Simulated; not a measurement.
Li3Bi: several calculations on one system

### A change

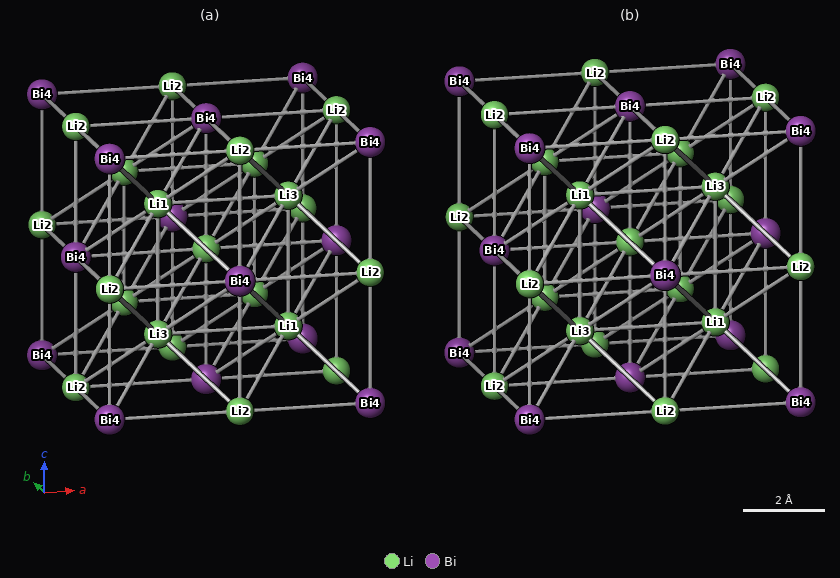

Left: a symmetric starting cell of Li3Bi. Right: the same structure after one change, at the same scale. The picture is a ball-and-stick view of the conventional cell (4 times the calculation's cell), seen slightly off an axis. Lengths and directions refer to the drawn axes.

Method: DFT PBEsol, scalar-relativistic, plane waves, PAW. Set-up: plane-wave cutoff 420 eV; k-point mesh 10 × 10 × 10; occupations gaussian; smearing width 0.05 eV; no spin polarisation.

> What was changed?

All lengths are scaled by +4.0 % (volume +12.5 %), the atoms keeping their fractional coordinates. No relaxation follows. The starting cell wasn't computed here and needn't be at equilibrium, so the pressure needn't be due to the change alone.

> And its effect?

Near-neighbour distances before and after: Li–Li 3.345 → 3.480 Å, Bi–Li 3.345 → 3.480 Å, Li–Li 2.897 → 3.014 Å, Bi–Li 2.897 → 3.014 Å. The space group stays Fm-3m (No. 225). The pressure is −3.1 GPa (not all of it need come from the change, since the unchanged cell can be under pressure at this level too). All forces vanish by symmetry.

### A change

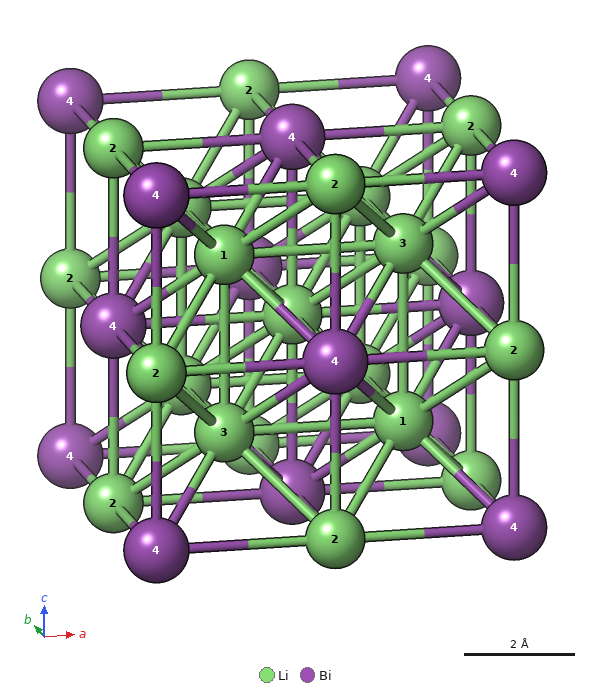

This is a symmetric starting cell of Li$_{3}$Bi. The picture is a ball-and-stick view of the conventional cell (4 times the calculation's cell), seen slightly off an axis. Lengths and directions refer to the drawn axes.

Method: DFT PBE, scalar-relativistic, plane waves, PAW. (plane-wave cutoff 420 eV; k-point mesh 10 × 10 × 10; occupations gaussian; smearing width 0.05 eV; no spin polarisation)

The variant: All lengths are scaled by +2.0 % (volume +6.2 %), the atoms keeping their fractional coordinates. No relaxation follows. The starting cell wasn't computed here and needn't be at equilibrium, so the pressure needn't be due to the change alone.

The input:
```yaml
crystal:
  lattice:
    - [0.0, 3.4136439571, 3.4136439571]
    - [3.4136439571, 0.0, 3.4136439571]
    - [3.4136439571, 3.4136439571, 0.0]
  atoms:
    - { symbol: Li, position: [0.75, 0.75, 0.75] }
    - { symbol: Li, position: [0.5, 0.5, 0.5] }
    - { symbol: Li, position: [0.25, 0.25, 0.25] }
    - { symbol: Bi, position: [0.0, 0.0, 0.0] }
basis:
  ecutwfc: 420
kpoints:
  mp_grid: { grid: [10, 10, 10] }
hamiltonian:
  xc: pbe
scf:
  occupations: { method: gaussian, width: 0.05 }
output:
  forces: true
  stress: true
  eigenvalues: true
```

Question: What does the calculation give for the changed structure?

Answer: The pressure is −1.2 GPa (not all of it need come from the change, since the unchanged cell can be under pressure at this level too). All forces vanish by symmetry. Among the bonded contacts that change: Li–Li 3.345 → 3.414 Å, Bi–Li 3.345 → 3.414 Å, Bi–Li 2.897 → 2.956 Å, Li–Li 2.897 → 2.956 Å. The space group stays Fm-3m (No. 225).

Drawn alike, the variant:

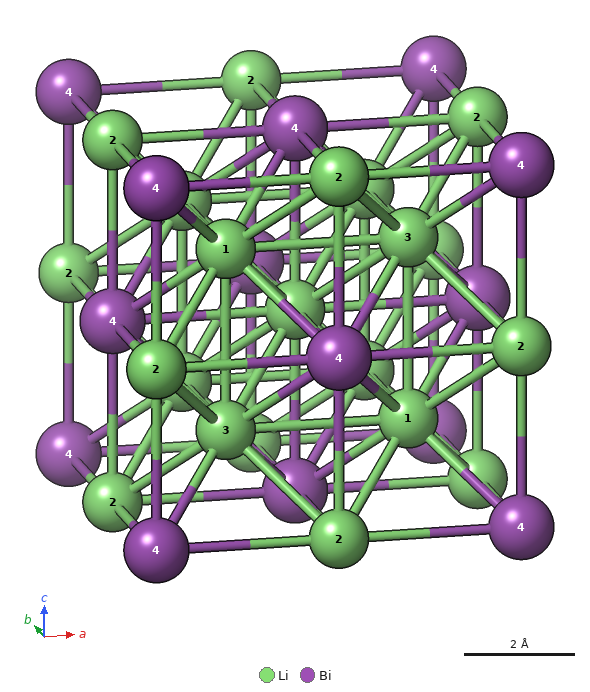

### Distortion

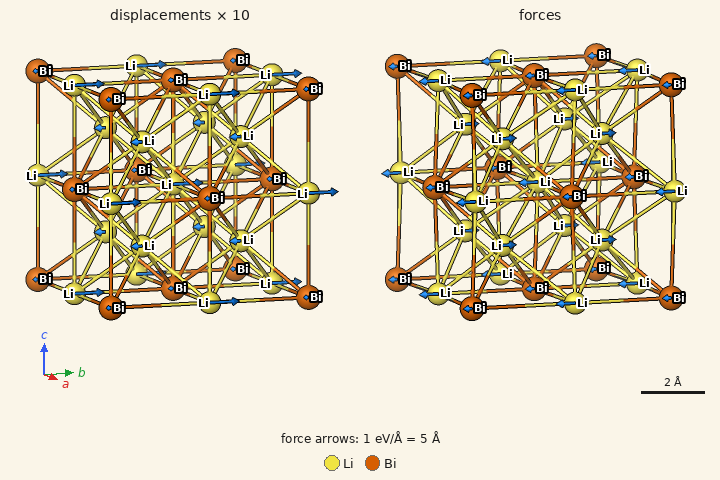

Left: a symmetric starting cell of Li3Bi, with blue arrows for the displacements applied to it (without the part that the change of the cell carries along). Right: the displaced structure with the computed forces. Besides, the cell is strained by +0.8 % along b and +2.3 % across it (volume +5.5 %). A ball-and-stick model of the conventional cell (4 times the calculation's cell), seen slightly off an axis. Lengths and directions refer to the drawn axes.

Method: DFT PBEsol, scalar-relativistic, plane waves, PAW. (plane-wave cutoff 420 eV; k-point mesh 10 × 10 × 10; occupations gaussian; smearing width 0.05 eV; no spin polarisation)

Q: Where do the forces point?

A: Atoms are displaced by up to 0.10 Å (root mean square over those that move 0.06 Å) relative to the cell: Bi 0.02 Å along −b. No relaxation follows. The starting cell wasn't computed here and needn't be at equilibrium, so the pressure needn't be due to the change alone. Some distances before and after: Bi–Li 3.345 → 3.249 to 3.495 Å, Li–Li 2.897 → 2.869 to 3.035 Å, Bi–Li 2.897 → 2.936 to 2.962 Å. The space group (tolerance 0.01 Å) goes from Fm-3m (No. 225) to I4mm (No. 107). The pressure is −1.8 GPa (not all of it need come from the change, since the unchanged cell can be under pressure at this level too). The principal stresses (compression positive) are −1.6 GPa along b and −1.8 GPa across it. The largest force is 0.14 eV/Å, on a Li atom. The forces mostly point back along the displacements (cosine −0.85).

Wall times with 4 atoms in the input: PBE single point, 3.9 s; PBEsol single point (2 runs), 4.2 to 19 s each. They ran on one thread (processor not recorded). Each time covers all that its run computed. The program was a development build.
